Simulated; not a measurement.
HfO₂: geometry relaxation (part 2 of 3)

Continued. System: HfO₂ (30 atoms in the cell). Method: DFT PBEsol, scalar-relativistic, plane waves, PAW, no spin polarisation; cutoff 420 eV, 1×1×4 k-mesh, Gaussian smearing of 0.05 eV. The structure derives from an entry of the Crystallography Open Database. It belongs to a series of runs on one base structure; here: wire along [1 1 1], 30 atoms a period.

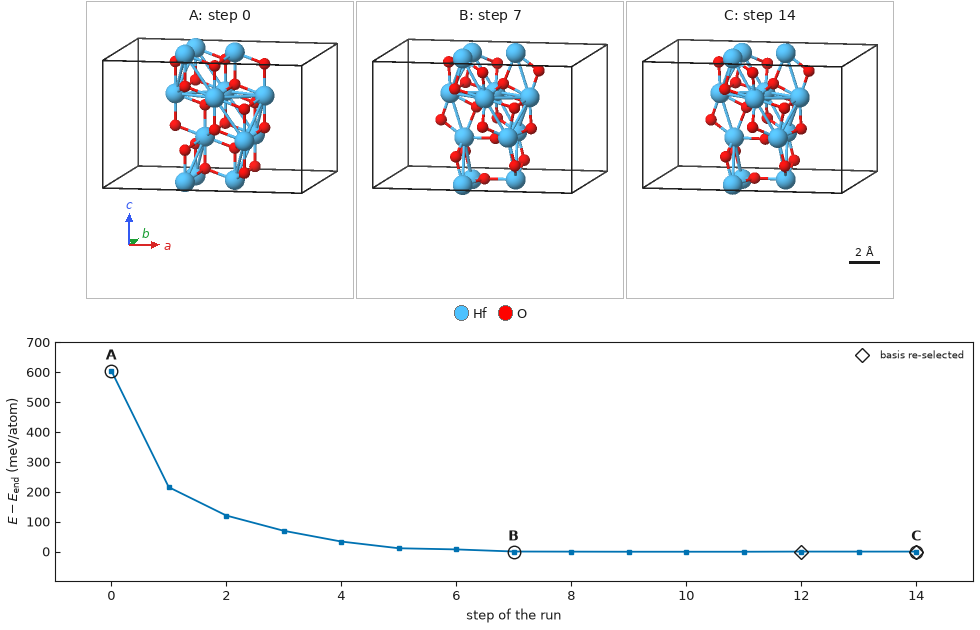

**Figure 1.** Frames of the relaxation (ball-and-stick view of the cell of the calculation, with the vacuum cut short, seen slightly off an axis) above the curves, on which the letters mark them (the first geometry is step 0 here and step 1 in the log).

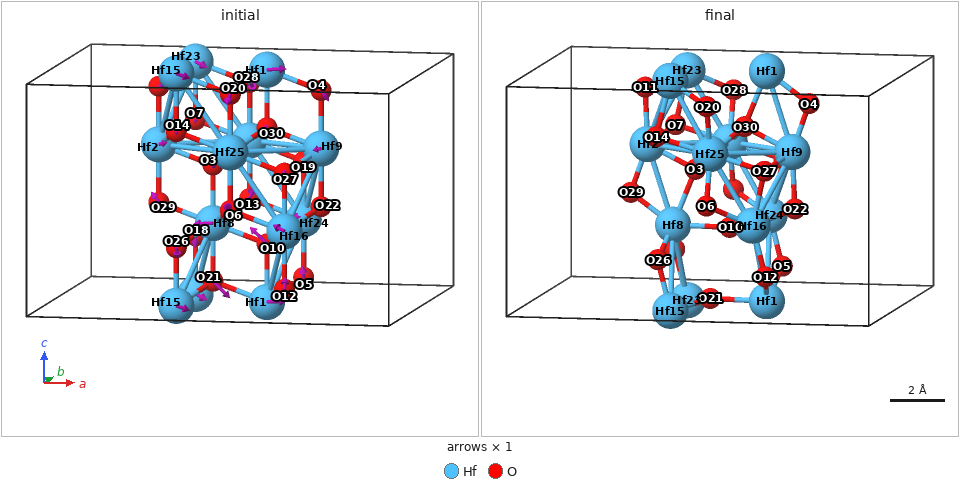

**Figure 2.** Before (left) and after (right) the relaxation, at one scale (ball-and-stick view of the cell of the calculation, with the vacuum cut short, seen slightly off an axis). The pink arrows give the displacements (without the part carried along by the change of the cell), at true length. The largest moves relative to the cell, 0.91 Å, are those of O10 and O21. By element the largest moves are O 0.91 Å, Hf 0.76 Å. Along the periodic axis the drawn cell goes c 8.736 → 8.648 Å (−1.0 %). Among the contacts that change: Hf1–O20 2.184 → 3.251 Å, Hf1–O10 2.184 → 3.082 Å, Hf15–Hf25 3.567 → 3.114 Å, Hf15–Hf23 3.567 → 3.157 Å. Near contacts open: Hf1–O10 (2.18 → 3.08 Å), Hf1–O20 (2.18 → 3.25 Å), Hf1–O28 (2.18 → 3.25 Å), Hf8–O13 (2.18 → 3.25 Å). Among the angles that change: Hf8–O10–Hf16 109.5° → 126.4°, Hf17–O19–Hf24 109.5° → 92.6°, Hf1–O30–Hf9 109.5° → 94.4°. Over 12 geometry steps the energy falls by 605 meV per atom. The largest force component goes from 5.4 to 0.0079 eV/Å. 1 further SCF at an unchanged geometry re-selected the plane-wave basis for the new cell. The energy change given includes the shifts at the re-selections in mid-walk, which come without any move. A last SCF at the same geometry on a re-selected plane-wave basis shifts the energy by +0.1 meV per atom. (Atoms are counted from 1 in the order of the input.)

```
basis re-selected at this cell: Δ(F+E_penalty+E_count) = +1.665e-3 eV, ΔP = -0.000 GPa vs the last step (what re-selecting the basis moved, of the pressure what is left beyond the Pulay correction that the steps carried, after the strain that the cell walked since its last selection, with what the two solves' SCF thresholds leave and, on support functions, any second-order correction that the steps lacked; it is no measure of the basis error at this ecutwfc). This SCF's stress stands 2.00e-3 GPa from its target on what of the cell is left free (relax.cell.stress_tol is 3.00e-2 GPa) and its largest allowed force component is 7.89e-3 eV/Å (relax.f_tol is 2.00e-2 eV/Å): within both
WARN: The output density's exchange-correlation potential varies sharply where the density is thin. Do not read a vacuum level from v_tot or v_xc, or from such a field of the output density. On a cell that repeats whose density bears no net charge and no dipole along the vacuum's axis use v_es (v_loc + v_h of the components); under efield.dipole_correction with no amplitude use v_es + v_field, which holds any external_charges[].barrier, or the levels of the report's work_function block, which leave it out; under a non-zero efield.amplitude the vacuum is tilted and has no level; on a cell that repeats and bears such a dipole with no correction it is tilted too, and efield.dipole_correction with no amplitude gives each side of its ramp a level where efield: is served; in a cell that repeats whose density bears a net charge (total_charge, or a fill off its count) it is curved and has none; of a slab under crystal.periodic whose density bears no net charge use v_es, which has a level on each side, short of where the two are joined; of another it falls or rises all the way out and has none; of a slab beside external_charges read slab_vacuum_level instead, which it has where they leave it neutral. The grid or the basis barely resolves most such structure, and the values can differ between equally converged runs; as a rule a tighter scf.convergence.dr2_threshold does not remove it. Where the density itself ripples (under the LDA too) a higher basis.ecutwfc lessens it. The files hold the spikes' plane waves up to the density's cutoff. Files: v_tot_of_output_density and the like, and their columns of v_z.tsv (output.write_potential); v_xc_of_output_density and the like, and their columns of v_comp_z.tsv (output.write_potential_components). Measured: with its Gaussian average of σ = 0.25 Å subtracted twice, the exchange-correlation potential is over 0.1 eV at 3800 of the grid points where the equally averaged density (valence and model cores) is under 1e-3 e/Å³, and 1.62 eV at the most among them, at an averaged density of 3.3e-6 e/Å³. The input density's (outcome.potential() and, of a run that writes arrays, v_tot and v_xc) is over 0.1 eV, so measured, at 3820 points of its own thin density, 1.63 eV at the most. See output.write_potential in the manual, Limitations
SCF converged after 6 iterations
Free energy (F): -167236.100147 eV
Harris-Foulkes:  -167236.100147 eV  (|F-HF|=3.78e-10)
Internal energy: -167236.100147 eV  (E = F + TS)
E sigma→0 (E₀):  -167236.100147 eV
Fermi energy:    -0.303261 eV
--- Per-component energies (eV) ---
  E_band       = -6157.184177
  E_kinetic    = 7714.173553
  E_local      = -295652.532256  (includes V_loc(G=0)·N_el)
  E_nonlocal   = -11402.527787
  E_hartree    = 142108.415898
  E_xc         = -4426.186600
  E_vxc        = -4518.293614  (∫ρ·V_xc dr)
  E_paw        = -71121.793615  (= ΣΔE_a)
  E_vpaw       = 13485.117534  (= ΣTr[D̂ρ^β])
  E_aug_tail   = 0.048976  (compensation charges beyond the density's cutoff)
  E_ewald      = 65531.085010
  E_core_change = 13.216674  (= ΣΔE_core)
  E_smearing   = -0.000000  (= −TS)
  E_closure    = 0.000000  (closes the sum)
  Σ components = -167236.100147   (vs F -167236.100147, Δ=0.00e0)
--- Forces (eV/Å), atoms counted from 1 ---
  atom   1  Hf    -0.00103119     0.00000000    -0.00481003
  atom   2  Hf     0.00312676    -0.00000000     0.00486832
  atom   3  O      0.00236646    -0.00000000     0.00021352
  atom   4  O      0.00157090    -0.00000000     0.00247900
  atom   5  O      0.00119459    -0.00009604     0.00110311
  atom   6  O      0.00097937    -0.00122120     0.00067417
  atom   7  O      0.00389455    -0.00092875    -0.00185477
  atom   8  Hf     0.00103119    -0.00000000     0.00481003
  atom   9  Hf    -0.00312676     0.00000000    -0.00486832
  atom  10  O     -0.00172244     0.00000000    -0.00012293
  atom  11  O     -0.00262220     0.00000000    -0.00110137
  atom  12  O      0.00119459     0.00009604     0.00110311
  atom  13  O      0.00097937     0.00122120     0.00067417
  atom  14  O      0.00389455     0.00092875    -0.00185477
  atom  15  Hf     0.00416847     0.00788964    -0.00265754
  atom  16  Hf    -0.00416847     0.00788964     0.00265754
  atom  17  Hf    -0.00000000     0.00314463     0.00000000
  atom  18  O     -0.00119459    -0.00009604    -0.00110311
  atom  19  O     -0.00389455    -0.00092875     0.00185477
  atom  20  O     -0.00097937    -0.00122120    -0.00067417
  atom  21  O      0.00172244    -0.00000000     0.00012293
  atom  22  O      0.00262220    -0.00000000     0.00110137
  atom  23  Hf     0.00416847    -0.00788964    -0.00265754
  atom  24  Hf    -0.00416847    -0.00788964     0.00265754
  atom  25  Hf     0.00000000    -0.00314463    -0.00000000
  atom  26  O     -0.00119459     0.00009604    -0.00110311
  atom  27  O     -0.00389455     0.00092875     0.00185477
  atom  28  O     -0.00097937     0.00122120    -0.00067417
  atom  29  O     -0.00157090     0.00000000    -0.00247900
  atom  30  O     -0.00236646     0.00000000    -0.00021352
  max |Σ_I F_I| component: 6.54e-19 eV/Å
--- Stress (GPa, compression-positive) ---
       -0.004766       0.000000       0.004964
        0.000000       0.000218      -0.000000
        0.004964      -0.000000       0.001996
  P = ⅓ Tr σ = -0.0009 GPa (-0.009 kbar)
--- Band table (eV) ---
  k-point 0: bands = ["-62.6301", "-62.6275", "-62.6145", "-62.6121", "-62.5998", "-62.5990", "-62.5649", "-62.5633", "-62.3970", "-62.3970", "-31.9307", "-31.9211", "-31.8591", "-31.8331", "-31.7871", "-31.6882", "-31.6717", "-31.6611", "-31.6125", "-31.6022", "-31.5529", "-31.5357", "-31.4863", "-31.4619", "-31.4610", "-31.4570", "-31.4349", "-31.3822", "-31.3724", "-31.3163", "-31.3145", "-31.2799", "-31.2604", "-31.2421", "-31.2097", "-31.2042", "-31.1590", "-31.1005", "-31.0824", "-31.0715",
      "-20.0561", "-19.5847", "-19.4041", "-19.2765", "-19.0915", "-18.8915", "-18.7998", "-18.6344", "-18.5144", "-18.4043", "-18.0632", "-17.9815", "-17.9615", "-17.8529", "-17.7731", "-17.7654", "-17.6229", "-17.5913", "-17.3227", "-17.2915", "-12.5717", "-12.5713", "-12.5662", "-12.5619", "-12.5518", "-12.5516", "-12.5458", "-12.5411", "-12.5245", "-12.5170", "-12.5132", "-12.5117", "-12.5077", "-12.5057", "-12.5003", "-12.4955", "-12.4946", "-12.4866", "-12.4808", "-12.4799",
      "-12.4765", "-12.4746", "-12.4690", "-12.4686", "-12.4675", "-12.4665", "-12.4614", "-12.4583", "-12.4576", "-12.4575", "-12.4472", "-12.4415", "-12.4355", "-12.4339", "-12.4272", "-12.4259", "-12.4232", "-12.4213", "-12.4093", "-12.3999", "-12.3906", "-12.3880", "-12.3864", "-12.3790", "-12.3778", "-12.3771", "-12.3693", "-12.3628", "-12.3604", "-12.3556", "-12.3525", "-12.3414", "-12.3407", "-12.3335", "-12.3193", "-12.3154", "-12.2835", "-12.2829", "-12.2719", "-12.2717",
      "-12.2648", "-12.2645", "-12.2637", "-12.2607", "-12.2552", "-12.2454", "-12.2451", "-12.2430", "-12.2232", "-12.2194", "-7.4368", "-7.3512", "-6.9682", "-6.7978", "-6.7456", "-6.6172", "-6.4975", "-6.3940", "-6.3306", "-6.0386", "-5.9316", "-5.9247", "-5.8748", "-5.8157", "-5.7887", "-5.7461", "-5.6852", "-5.6301", "-5.1342", "-5.0755", "-5.0477", "-5.0250", "-4.9153", "-4.8915", "-4.8054", "-4.7111", "-4.6839", "-4.6185", "-4.6165", "-4.4153",
      "-4.3762", "-4.2941", "-4.1106", "-4.0830", "-4.0813", "-3.9565", "-3.8752", "-3.6706", "-3.6589", "-3.6575", "-3.5765", "-3.5692", "-3.4705", "-3.4672", "-3.4102", "-3.3214", "-3.2748", "-3.1965", "-3.1153", "-3.0486", "-3.0338", "-2.9568", "-2.9174", "-2.8366", "-2.8310", "-2.7883", "-2.6981", "-2.5999", "-2.5046", "-2.4937", "1.6200", "1.9093", "2.0845", "2.1762", "2.2738", "2.2800", "2.4084", "2.4991", "2.6046", "2.7585",
      "2.7994", "2.8387", "2.8655", "2.9260", "3.1390", "3.1429", "3.2392", "3.4376", "3.4526", "3.5237", "3.6092", "3.6321", "3.6796", "3.7309", "3.8171", "3.8216", "3.8342", "4.0748", "4.1093", "4.2682", "4.3142", "4.3149", "4.3205", "4.3432", "4.4419", "4.5105", "4.7399", "4.8466"]
  k-point 1: bands = ["-62.6300", "-62.6275", "-62.6145", "-62.6121", "-62.5998", "-62.5990", "-62.5649", "-62.5633", "-62.3970", "-62.3970", "-31.9283", "-31.9216", "-31.8530", "-31.8266", "-31.7874", "-31.7311", "-31.6923", "-31.6599", "-31.6169", "-31.5988", "-31.5540", "-31.5180", "-31.4858", "-31.4609", "-31.4566", "-31.4322", "-31.3924", "-31.3806", "-31.3728", "-31.3186", "-31.3135", "-31.2812", "-31.2608", "-31.2511", "-31.2118", "-31.2046", "-31.1541", "-31.1249", "-31.0812", "-31.0808",
      "-20.0212", "-19.6335", "-19.3749", "-19.2706", "-19.0906", "-18.9019", "-18.7969", "-18.6350", "-18.5150", "-18.4075", "-18.1039", "-18.0347", "-17.9674", "-17.7911", "-17.7865", "-17.7173", "-17.6419", "-17.6220", "-17.3033", "-17.2673", "-12.5718", "-12.5712", "-12.5659", "-12.5619", "-12.5518", "-12.5516", "-12.5452", "-12.5418", "-12.5246", "-12.5170", "-12.5143", "-12.5119", "-12.5075", "-12.5039", "-12.5003", "-12.4950", "-12.4932", "-12.4866", "-12.4809", "-12.4799",
      "-12.4779", "-12.4762", "-12.4702", "-12.4690", "-12.4678", "-12.4676", "-12.4605", "-12.4583", "-12.4580", "-12.4576", "-12.4470", "-12.4415", "-12.4349", "-12.4333", "-12.4273", "-12.4259", "-12.4227", "-12.4210", "-12.4103", "-12.4000", "-12.3916", "-12.3877", "-12.3865", "-12.3784", "-12.3777", "-12.3768", "-12.3689", "-12.3627", "-12.3607", "-12.3560", "-12.3536", "-12.3409", "-12.3408", "-12.3329", "-12.3191", "-12.3134", "-12.2835", "-12.2830", "-12.2719", "-12.2716",
      "-12.2648", "-12.2645", "-12.2638", "-12.2614", "-12.2540", "-12.2469", "-12.2453", "-12.2434", "-12.2226", "-12.2196", "-7.4812", "-7.2681", "-6.9739", "-6.8417", "-6.7948", "-6.7066", "-6.3716", "-6.3034", "-6.2984", "-6.0029", "-5.9786", "-5.9333", "-5.8615", "-5.8210", "-5.8194", "-5.7694", "-5.5841", "-5.5249", "-5.1522", "-5.1223", "-5.0761", "-5.0487", "-5.0368", "-4.8589", "-4.8462", "-4.7679", "-4.7550", "-4.5056", "-4.4430", "-4.3917",
      "-4.3527", "-4.2724", "-4.1972", "-4.1080", "-4.0955", "-4.0350", "-3.8878", "-3.7989", "-3.7795", "-3.7309", "-3.6042", "-3.5735", "-3.5028", "-3.4629", "-3.4112", "-3.2356", "-3.2020", "-3.1706", "-3.0689", "-3.0566", "-3.0238", "-2.9894", "-2.8945", "-2.8862", "-2.8028", "-2.7621", "-2.6935", "-2.6085", "-2.5475", "-2.3123", "1.7457", "1.8727", "2.1344", "2.1848", "2.2208", "2.3493", "2.3935", "2.4673", "2.5678", "2.7266",
      "2.7622", "2.7626", "2.8879", "2.9102", "3.0399", "3.2202", "3.2588", "3.3850", "3.4041", "3.5161", "3.5509", "3.6213", "3.6668", "3.6957", "3.7807", "3.9172", "3.9682", "4.0132", "4.2047", "4.2778", "4.3522", "4.4340", "4.4707", "4.5001", "4.5548", "4.5860", "4.7666", "4.7982"]
```

Run time: the PBEsol cell relaxation behind this (30 atoms in its input) took 8 min of wall time on 4 threads of Intel Xeon Platinum 8375C (Ice Lake), with a peak memory of 4.9 GiB. Launch command: `dft run input.yaml --threads 4 --pin off --max-ram 11264MiB --backend cpu --events-out ev --progress --plain --runs-dir out`. The host was shared, so the time is rough. The program was a development build.
